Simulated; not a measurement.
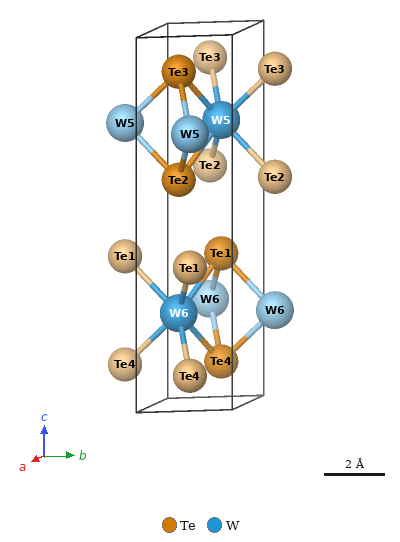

Figure 1. The input geometry (ball-and-stick view of the cell of the calculation, seen slightly off an axis; neighbours outside the cell are drawn fainter; atoms are numbered from 1 in the order of the input). Near neighbours in the crystal (not all of them lie inside the picture): Te has 3 W at 2.67 Å; W has 6 Te at 2.67 Å.

## Run report: WTe$_{2}$, single-point calculation

- system: WTe$_{2}$ (6 atoms in the cell)
- method: DFT, PBE, dispersion d3bj, plane waves, PAW, no spin polarisation

The structure derives from a Materials Project entry. Some settings of this run were made unusual or wrong on purpose. Figures and captions count atoms from 1; the log counts them from 0 in places.

### Input file
```yaml
crystal:
  lattice:
    - [3.3218325845, 0.0, 0.0]
    - [-1.6609162922, 2.8767914053, 0.0]
    - [0.0, 0.0, 12.8439384291]
  atoms:
    - { symbol: Te, position: [0.3333333333, 0.6666666667, 0.3942063763] }
    - { symbol: Te, position: [0.6666666667, 0.3333333333, 0.6057936237] }
    - { symbol: Te, position: [0.6666666667, 0.3333333333, 0.8942063763] }
    - { symbol: Te, position: [0.3333333333, 0.6666666667, 0.1057936237] }
    - { symbol: W, position: [0.3333333333, 0.6666666667, 0.75] }
    - { symbol: W, position: [0.6666666667, 0.3333333333, 0.25] }
basis:
  ecutwfc: 420
kpoints:
  mp_grid: { grid: [1, 1, 1] }
hamiltonian:
  xc: pbe
  dispersion: d3bj
scf:
  occupations: { method: gaussian, width: 0.02 }
  max_iter: 60
output:
  forces: true
  eigenvalues: true
  stress: true
```

Run as:
```bash
dft run input.yaml --threads 1 --pin off --max-ram 2560MiB --backend cpu --events-out ev --progress --plain --runs-dir out
```

### The program's output
```
Engine: dft, x86_64-unknown-linux-gnu
Pseudopotentials: kind: paw
Pseudopotential: Te, paw, valence charge 16, recommended cutoff 420 eV (normal), Te.paw
Pseudopotential: W, paw, valence charge 14, recommended cutoff 420 eV (normal), W.paw
Functional definition: PBE
  parameter kappa = 0.804
  parameter beta = 0.06672455060314922
  exchange = pbe_x(kappa = kappa, mu = beta*pi^2/3)
  correlation = pbe_c(beta = beta)
Crystal: 6 atoms, lattice volume = 122.739 Å³
Basis set: ecut = 420 eV, 2431 PW (Γ), exchange–correlation on 48×48×180 points (8 copies of the dense FFT grid, shifted against one another)
Bands: 56, of which v1, the nominal top of the filled ones, is band 46 counted from 1 (45 counted from 0)
Symmetry: 24 space group operations
Space group: P63/mmc (ITA 194), of the structure as read, at distance tolerance 5.0e-5 Å
k-points: 1
Non-local potential: Te, projectors of the file, l = 0: 2, l = 1: 2, l = 2: 2, l = 3: 2
Non-local potential: W, projectors of the file, l = 0: 3, l = 1: 2, l = 2: 2, l = 3: 1
PAW form: soft (Blöchl's): semilocal exchange-correlation on the pseudo side does not see the compensation charge
PAW one-centre angular grid: Te, 590 points (default); XC on 64 Gauss nodes
PAW one-centre angular grid: W, 590 points (default); XC on 64 Gauss nodes
Initial density: superposition of atomic densities (neutral atoms: chi_scale 0, normalization atom), corrected by the library's trained network
Initial wavefunctions: pseudopotential atomic-orbital guess
Functional: x = pbe(κ = 0.804, μ = 0.2195149727645171), c = pbe(β = 0.06672455060314922)
SCF iter   1: F=—  HF=-48673.522707 eV  |F-HF|=—  |Δ(HF+E_count)|=         —  Δρ=1.34e-1  dr2=9.18e1  ethr=1.77e-3  ⟨swp⟩=8.0  Hψ=250  notcnv=0
preconditioner: auto → Resta (q_TF=auto, 2.600 Å⁻¹)  ε∞=6.1  [insulator: Δε(μ)=3.025 eV  Ē_g=8.886 eV  σ=0.020 eV  W_gap=1.00  n_scr=40 (ndim 8)  ℏωp=20.1 eV  f_vac=0.000  D(μ)=0.00/eV (n_scr^D=0)  ε∞_Penn≈6.1]
SCF iter   2: F=—  HF=-48664.631408 eV  |F-HF|=—  |Δ(HF+E_count)|=    8.89e0  Δρ=5.68e-2  dr2=1.65e1  ethr=1.77e-3  ⟨swp⟩=4.0  Hψ=106  notcnv=0  defer=2
SCF iter   3: F=—  HF=-48663.263907 eV  |F-HF|=—  |Δ(HF+E_count)|=    1.37e0  Δρ=2.28e-2  dr2=1.63e0  ethr=1.77e-3  ⟨swp⟩=3.0  Hψ=95  notcnv=0  defer=2
SCF iter   4: F=—  HF=-48663.209944 eV  |F-HF|=—  |Δ(HF+E_count)|=   5.40e-2  Δρ=7.10e-3  dr2=2.63e-1  ethr=1.77e-3  ⟨swp⟩=3.0  Hψ=83  notcnv=0  defer=2
SCF iter   5: F=—  HF=-48663.196234 eV  |F-HF|=—  |Δ(HF+E_count)|=   1.37e-2  Δρ=3.37e-3  dr2=6.22e-2  ethr=2.86e-4  ⟨swp⟩=2.0  Hψ=73  notcnv=0  defer=2
SCF iter   6: F=—  HF=-48663.192405 eV  |F-HF|=—  |Δ(HF+E_count)|=   3.83e-3  Δρ=1.32e-3  dr2=1.22e-2  ethr=6.76e-5  ⟨swp⟩=2.0  Hψ=62  notcnv=0  defer=2
SCF iter   7: F=—  HF=-48663.191521 eV  |F-HF|=—  |Δ(HF+E_count)|=   8.84e-4  Δρ=1.03e-4  dr2=1.93e-5  ethr=1.33e-5  ⟨swp⟩=2.0  Hψ=75  notcnv=0
automatic band count: iteration 7 solves 54 bands in place of 56: the levels show a gap, and the empty bands left out lie too high to hold charge; the band table lists the bands solved (type scf.n_extra_bands for more)
SCF iter   8: F=—  HF=-48663.191577 eV  |F-HF|=—  |Δ(HF+E_count)|=   5.58e-5  Δρ=2.82e-5  dr2=1.03e-6  ethr=2.10e-8  ⟨swp⟩=4.0  Hψ=105  notcnv=0
SCF iter   9: F=—  HF=-48663.191577 eV  |F-HF|=—  |Δ(HF+E_count)|=   3.68e-7  Δρ=1.00e-5  dr2=4.07e-7  ethr=1.09e-10  ⟨swp⟩=6.0  Hψ=236  notcnv=0
SCF iter  10: F=-48663.191577 eV  HF=-48663.191577 eV  |F-HF|=1.96e-10  |Δ(HF+E_count)|=   8.05e-8  Δρ=2.57e-6  dr2=1.26e-8  ethr=1.09e-10  ⟨swp⟩=3.0  Hψ=210  notcnv=0
SCF 1 converged in 10 iterations: F = -48663.191577 eV  dr2 = 1.26e-8
  greatest PAW one-centre occupation: 1.000 electrons in one spin orbital (limit 2), on the W atom at site 5 (counted from 0), in its partial waves of l = 0
```

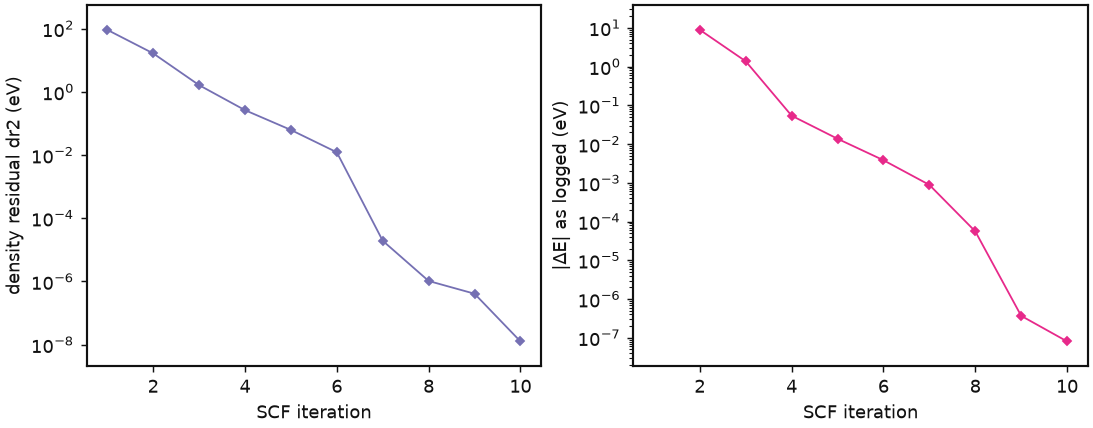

Figure 2. Convergence of the self-consistent field: density residual dr2 and size of the energy change against the SCF iteration. The residual falls at every step.

```
SCF converged after 10 iterations
Free energy (F): -48663.191577 eV
Harris-Foulkes:  -48663.191577 eV  (|F-HF|=1.96e-10)
Internal energy: -48663.191577 eV  (E = F + TS)
E sigma→0 (E₀):  -48663.191577 eV
Fermi energy:    19.412530 eV
--- Per-component energies (eV) ---
  E_band       = -760.021665
  E_kinetic    = 1693.460839
  E_local      = -5120.265496  (includes V_loc(G=0)·N_el)
  E_nonlocal   = -1221.067222
  E_hartree    = 3295.419421
  E_xc         = -1043.734847
  E_vxc        = -912.153753  (∫ρ·V_xc dr)
  E_paw        = -35789.060221  (= ΣΔE_a)
  E_vpaw       = -1790.830951  (= ΣTr[D̂ρ^β])
  E_aug_tail   = -0.000927  (compensation charges beyond the density's cutoff)
  E_ewald      = -10474.017569
  E_disp       = -3.925555  (pairwise vdW)
  E_smearing   = -0.000000  (= −TS)
  E_closure    = 0.000000  (closes the sum)
  Σ components = -48663.191577   (vs F -48663.191577, Δ=0.00e0)
--- Forces (eV/Å), atoms counted from 1 ---
  atom   1  Te    -0.00000000     0.00000000    -8.18384789
  atom   2  Te     0.00000000    -0.00000000     8.18384789
  atom   3  Te     0.00000000    -0.00000000    -8.18384789
  atom   4  Te    -0.00000000     0.00000000     8.18384789
  atom   5  W     -0.00000000    -0.00000000     0.00000000
  atom   6  W      0.00000000     0.00000000     0.00000000
  max |Σ_I F_I| component: 3.45e-24 eV/Å
--- Stress (GPa, compression-positive) ---
       60.909161       0.000000       0.000000
        0.000000      60.909161       0.000000
        0.000000       0.000000      39.167480
  P = ⅓ Tr σ = 53.6619 GPa (536.619 kbar)
--- Band table (eV) ---
  k-point 0: bands = ["-53.4491", "-53.4491", "-20.2220", "-20.2220", "-20.2203", "-20.2203", "-20.2149", "-20.2149", "-20.2140", "-20.2140", "-20.0457", "-20.0457", "-20.0380", "-20.0342", "-20.0326", "-20.0326", "-20.0322", "-20.0297", "-20.0297", "-20.0285", "-20.0174", "-20.0174", "-17.9897", "-17.9896", "-17.7930", "-17.7930", "-17.7930", "-17.7930", "1.8627", "2.3942", "3.3418", "4.3752", "9.5607", "12.2654", "12.7640", "16.7007", "16.7094", "16.7094", "16.9225", "16.9225", "17.2756", "17.2756", "17.3500", "17.7145", "17.7145", "18.3064", "20.5187", "20.5187", "20.7426", "20.7426", "20.8602", "20.8602", "21.3866", "21.3866"]
```

### Outcome

- outcome: converged
- space group (tolerance 0.01 Å): P6₃/mmc (194)
- electrons treated: 92
- free energy: −48663.1916 eV
- Fermi energy: 19.413 eV
- gap on the k-point mesh: 2.21 eV
- pressure: 53.66 GPa
- largest force (length of the vector): 8.184 eV/Å
- hardware: 1 thread of Intel Xeon (Sapphire Rapids), 32 GiB of memory available, shared host
- wall time: 0.88 s
- peak memory: 0.38 GiB

### What went wrong

A setting was made wrong on purpose: one k-point for a small cell (`kpoints.mp_grid.grid`). One point cannot sample the zone of a small cell. The program still converged, but the numbers can't be taken as results for the intended system.
